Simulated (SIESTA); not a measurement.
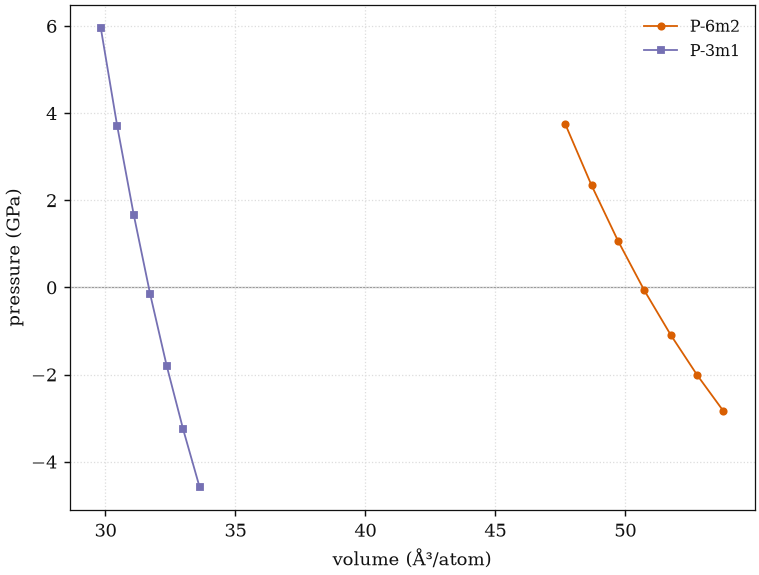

How it was computed, with SIESTA 5.4.2: DFT in numerical atomic orbitals with pseudopotentials, no spin polarisation; energies at scaled volumes of the given cell, shape and fractions fixed, counted from the fit's minimum, third-order Birch-Murnaghan fit. Level: PBEsol.

- k mesh: 10×10×2
- occupations: Fermi–Dirac
- smearing width: 0.05 eV
- potentials: PseudoDojo 0.4 standard, converted to PSML, two zetas on semicore shells

Caption: Pressure against volume, with one curve for each structure, for MoS₂.

The fitted equilibrium volumes, smallest first, are P-3m1 31.662, P-6m2 50.665 Å³/atom. The fitted bulk moduli, smallest first, are P-6m2 54.2, P-3m1 87.1 GPa. For P-6m2, the pressure falls from 3.75 GPa at volume 47.69 Å³/atom to −2.84 GPa at 53.78 Å³/atom, and changes sign near 50.7 Å³/atom. For P-3m1, the pressure falls from 5.96 GPa at volume 29.82 Å³/atom to −4.59 GPa at 33.62 Å³/atom, and changes sign near 31.67 Å³/atom.

Limits of the calculation: mulliken charges mean little with such far-reaching orbitals; the atomic fractions, and in a volume scan the shape, are frozen while scaling, which makes layered, chain and framework solids too stiff.

Timing: of two timed runs behind this (PBEsol equation of state; inputs of 3 to 6 atoms), the shorter took 4.7 min of wall time and the longer 14 min, on one thread of Arm Neoverse V1 or Intel Xeon 6975P-C (Granite Rapids). The hosts were shared with other jobs.
